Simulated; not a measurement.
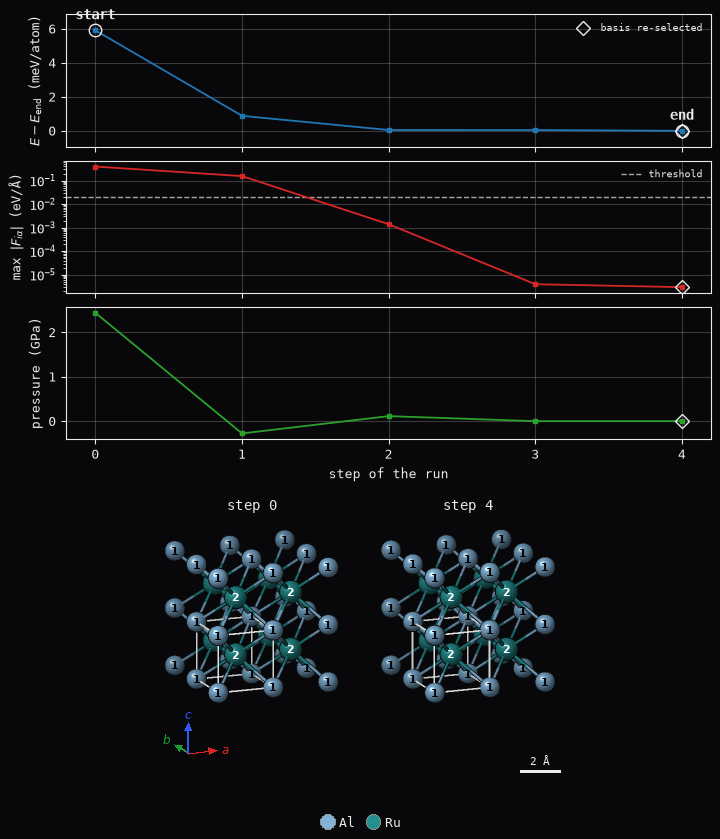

First and last geometry of a relaxation of crystalline AlRu (set up in P4mm) (coarse preliminary run), with the history of the run. The picture is a ball-and-stick view of the cell of the calculation, repeated 2 × 2 × 2 with one cell outlined, seen slightly off an axis.

Case: input drawn at random.

Method: DFT PBE, scalar-relativistic, plane waves, PAW. Settings: plane-wave cutoff 420 eV; k-point mesh 4 × 4 × 4; occupations gaussian; smearing width 0.1 eV; no spin polarisation; cell relaxed at fixed shape; force threshold 0.02 eV/Å; at most 30 steps.

Q: What do the curves and the structures tell?

A: It converged. The largest moves relative to the cell, 0.025 Å, are those of Al1 and Ru2. Al1 goes along +a. By element the largest moves are Al 0.025 Å, Ru 0.025 Å. The volume changes by +1.1 %, with a = b = c 2.982 → 2.993 Å (+0.4 %). Near-neighbour distances that change, for instance: Al1–Ru2 2.554 → 2.592 Å, Al1–Ru2 (another image) 2.612 → 2.592 Å. The space group (tolerance 0.01 Å) goes from P4mm (No. 99) to Pm-3m (No. 221). The energy falls by 5.9 meV per atom in 3 accepted moves (4 points after the start). The largest force component goes from 0.4 to under 0.0001 eV/Å. Pressure: 2.44 GPa at the start and 0.00 GPa at the end. The SCF was repeated once at an unchanged geometry on a basis and grid sized afresh for the cell, which shifted the energy by less than 0.05 meV per atom at most. The run took of the order of 9 core-seconds on a shared host.

Limits of the set-up: the k-point mesh may be coarse for a cell with partly filled bands.
